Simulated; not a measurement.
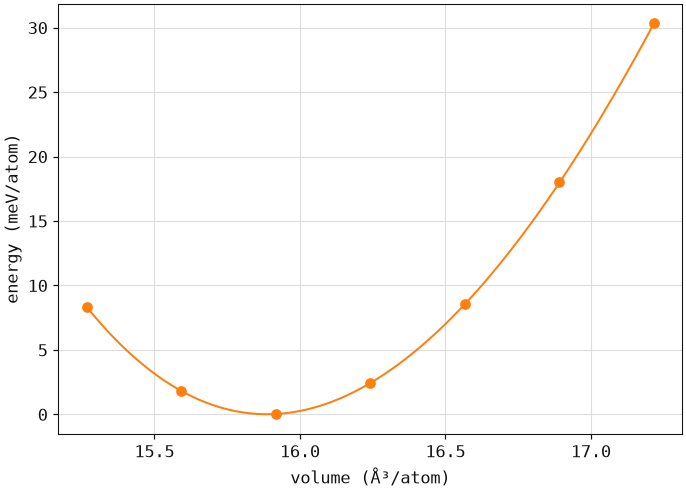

Plotted: energy against volume for Al₂Cu, space group P4/mmm (No. 123).

Cell as given: a = 4.105 Å, b = 4.105 Å, c = 2.891 Å, α = 90.00°, β = 90.00°, γ = 90.00°; 3 atoms.

Computed with an electronic-structure code: plane-wave DFT, no spin polarisation; energies at scaled volumes of the given cell, shape and fractions fixed, counted from the fit's minimum, third-order Birch-Murnaghan fit. Level: r2SCAN.

```csv
setting,value
k mesh,7×7×9
occupations,Fermi–Dirac
smearing width,0.05 eV
potentials,built-in PAW
wave cutoff,500 eV
density cutoff,2000 eV
```

This calculation gives: equilibrium volume 15.89 Å³/atom and bulk modulus 102 GPa.

Now the level changes from r2SCAN to LDA. The second calculation uses wave cutoff 420.0 eV. How do these quantities change?

The equilibrium volume falls from 15.89 to 15.37 Å³/atom (−3.3 %) and the bulk modulus hardly changes (102 and 104 GPa).

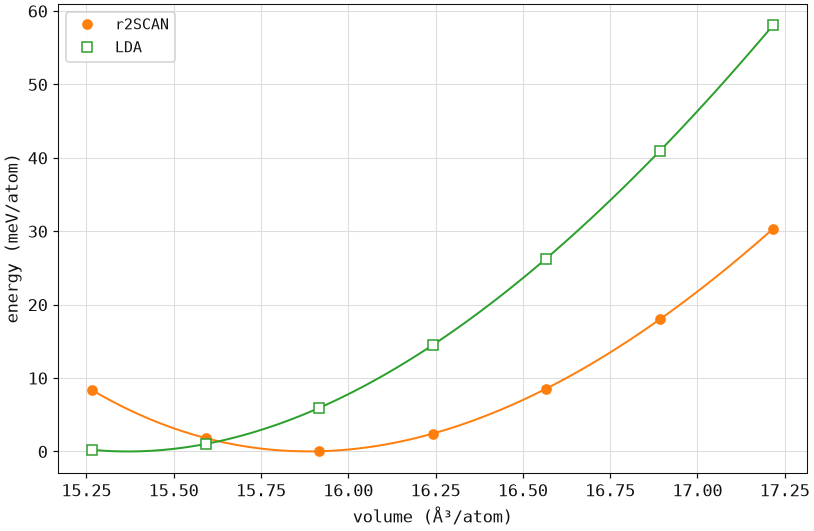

The two results together.

For both, limits of the calculation: the atomic fractions, and in a volume scan the shape, are frozen while scaling, which makes layered, chain and framework solids too stiff.

V0 and the bulk modulus come from third-order Birch–Murnaghan fits.

Wall times with 3 atoms in the input: LDA single point (7 runs), 1.3 to 1.8 s each; r2SCAN single point (7 runs), 3.4 to 4.5 s each; LDA equation of state, 10 s; r2SCAN equation of state, 27 s. They ran on 2 threads of Arm Neoverse V2. The times give a sense of scale, and aren't a controlled comparison. The hosts were shared, and the program was a development build.
